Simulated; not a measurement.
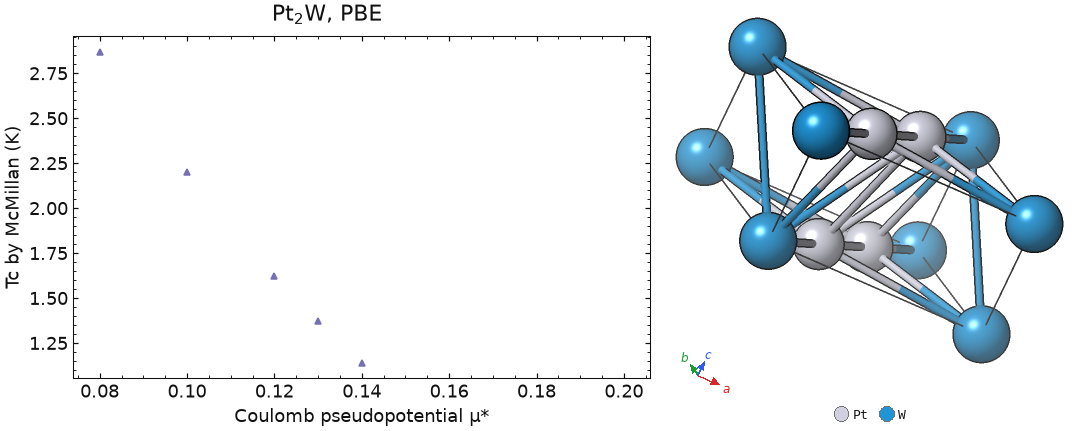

The figure shows the Tc by McMillan against Coulomb pseudopotential μ* for Pt₂W, space group Immm (No. 71). The cell is drawn beside the plot.

Structure:
```
CELL_PARAMETERS angstrom
-1.39904 1.98489 4.17993
1.39904 -1.98489 4.17993
1.39904 1.98489 -4.17993
ATOMIC_POSITIONS crystal
Pt 0.66303 0.66303 0.00000
Pt 0.33697 0.33697 0.00000
W 0.00000 0.00000 0.00000
```

How it was computed, with an electronic-structure code: plane-wave density functional theory, PAW datasets, Methfessel-Paxton smearing 0.2 eV: electron-phonon coupling from a displaced supercell and closed forms of the transition temperature against the Coulomb pseudopotential; spin fluctuations left out. Level: PBE, no spin polarisation.

- PAW set: soft_2
- wave cutoff: 420 eV
- k mesh: 14×14×14
- supercell: (2, 2, 2)
- fine mesh: 28×28×28

The points at Coulomb pseudopotential μ* 0.16 and 0.20 are left out of the plot. What values does the calculation give there?

```json
{"Coulomb pseudopotential μ*": "0.16", "Tc by McMillan (K)": "0.75"}
{"Coulomb pseudopotential μ*": "0.20", "Tc by McMillan (K)": "0.25"}
```

Note: no spin-orbit coupling, which matters for these elements; not converged in the fine mesh; small supercell, couplings not converged in it.

Run time: the PBE phonon run behind this took 19 min of wall time on 8 threads of Arm Neoverse V2, with a peak memory of 12 GiB. The command was `dft run input.yaml --threads 8 --pin off --max-ram 15360MiB --backend cpu --events-out ev --progress --plain --runs-dir out`. The host was shared, so the time is rough. The program was a development build.
